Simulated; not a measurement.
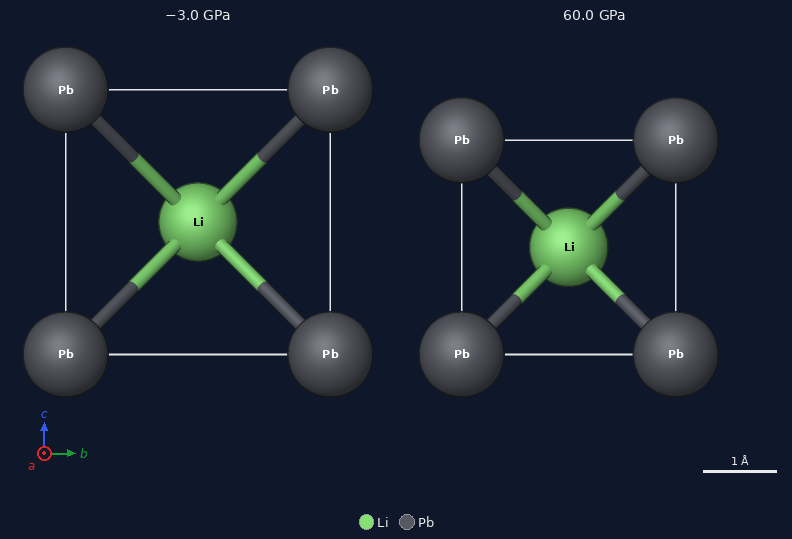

A crystal of LiPb (set up in Pm-3m), relaxed (cell and atoms) at several target pressures. The picture shows the first and the last member. A ball-and-stick model of the cell of the calculation, seen along the a axis.

Computed with an electronic-structure code: DFT r2SCAN, scalar-relativistic, plane waves, PAW. Settings: plane-wave cutoff 500 eV; k-point mesh 12 × 12 × 12 at −3.0 to 8.0, 14 × 14 × 14 at 15.0 to 60.0 GPa; occupations gaussian; smearing width 0.1 eV; no spin polarisation; cell and atoms relaxed; force threshold 0.008 eV/Å.

```json
{"pressure (GPa)": "−3.0", "volume (Å³/atom)": "24.759", "a (Å)": "3.672"}
{"pressure (GPa)": "0.0", "volume (Å³/atom)": "22.275", "a (Å)": "3.545"}
{"pressure (GPa)": "3.0", "volume (Å³/atom)": "20.719", "a (Å)": "3.460"}
{"pressure (GPa)": "8.0", "volume (Å³/atom)": "18.976", "a (Å)": "3.361"}
{"pressure (GPa)": "15.0", "volume (Å³/atom)": "?", "a (Å)": "?"}
{"pressure (GPa)": "30.0", "volume (Å³/atom)": "15.313", "a (Å)": "3.129"}
{"pressure (GPa)": "60.0", "volume (Å³/atom)": "13.121", "a (Å)": "2.972"}
```

### One row is withheld. What does the calculation give there?

Murnaghan's form V = V₀(1 + B′P/B₀)^(−1/B′), with V₀ = 22.275 Å³ from the row at zero pressure, fits the other rows with B₀ = 35.1 GPa and B′ = 3.86 (largest miss 0.061 Å³). At 15.0 GPa it gives 22.275 × (1 + 3.86 × 15.0/35.1)^(−1/3.86) = 17.306 Å³ per atom. The calculation gives 17.351 Å³/atom (a = 3.262 Å). The estimate is 0.045 Å³/atom too low. From the first member to the last: Li–Pb 3.180 → 2.574 Å.

The whole series:

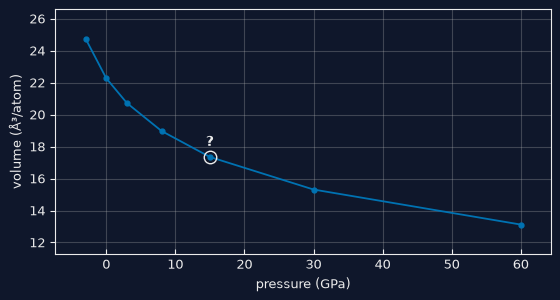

Each member starts from this one structure; whether another phase lies lower wasn't checked.

Run times: 7 of the runs behind this (inputs of 2 atoms) needed 24 to 38 s of wall time each (median 29 s), on one thread of Arm Neoverse V2. Of these: r2SCAN cell relaxation, 29 s. Launch command: `dft run input.yaml --threads 1 --pin off --max-ram 2560MiB --backend cpu --events-out ev --progress --plain --runs-dir out`. The hosts were shared, so the times are rough. The program was a development build.
